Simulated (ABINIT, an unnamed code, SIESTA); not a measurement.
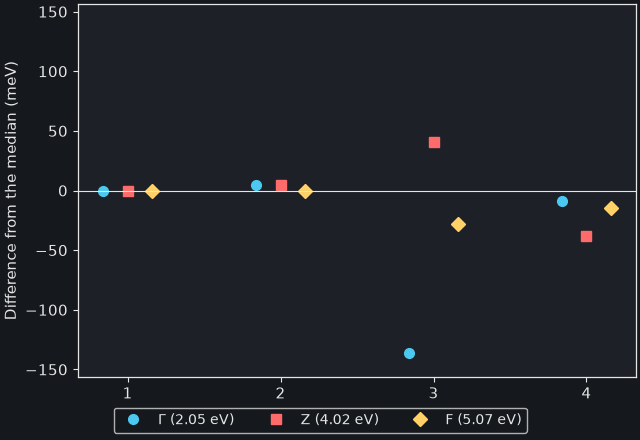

Direct gap at each named k point, for SnO2, space group R-3m (No. 166), 3 atoms in the primitive cell; a = 3.234 Å, c = 14.402 Å (hexagonal axes). Four runs by three programs used PBE (no spin polarisation, no spin-orbit coupling) on the same cell and 10×10×10 k mesh. The plot shows each result less the median of the plane-wave and all-electron runs, which the legend gives. In reduced coordinates of the cell that was run, Z is (0.5, 0.5, 0.5) and F is (0.5, 0.5, 0). The smallest gap over all k points computed is less than these values: 1.94 eV in the unnamed code, from the valence top at (0, 0.2, −0.2) in reduced coordinates to the conduction bottom at Γ.

The programs are ABINIT, the unnamed code, unnamed-code LAPW and SIESTA. Which number lies farthest out, and which program is it likely to be?

Number 3, off by −136 meV at Γ; it is SIESTA (local basis). The numbers: 1 the unnamed code; 2 unnamed-code LAPW; 3 SIESTA; 4 ABINIT.

The plane-wave and all-electron programs (unnamed code, ABINIT and unnamed-code LAPW) agree within 44 meV at these points. SIESTA departs by up to −136 meV (at Γ).

| program | kind | valence electrons | Γ (eV) | Z (eV) | F (eV) |
| --- | --- | --- | --- | --- | --- |
| unnamed code | plane waves | 26 | 2.046 | 4.021 | 5.074 |
| unnamed-code LAPW | all-electron | – | 2.051 | 4.026 | 5.074 |
| SIESTA | local basis | 26 | 1.910 | 4.062 | 5.046 |
| ABINIT | plane waves | 26 | 2.037 | 3.983 | 5.059 |

Settings. Unnamed-code PAW, 420 eV cutoff, Fermi-Dirac smearing of 0.05 eV (unnamed code). all-electron LAPW, Fermi-Dirac smearing of 0.05 eV (unnamed code). PseudoDojo 0.4 standard (PBE files), Fermi-Dirac smearing of 0.05 eV (SIESTA 5.4.2). JTH PAW PBE v2.0, 626 eV cutoff, Fermi-Dirac smearing of 0.05 eV (ABINIT 10.8.3 (patched build)).

LDA, GGA and most meta-GGA functionals understate gaps. The usual form of SnO2 is rutile. SIESTA: the basis of atomic orbitals isn't converged, which shifts gaps and empty levels.

Wall time of the runs with 3 atoms in the input: PBE single point in the unnamed code (2 runs), 2.8 to 39 s each on 2 threads. Each time covers all that its run computed. The hosts were shared with other jobs. The unnamed code was a development build.
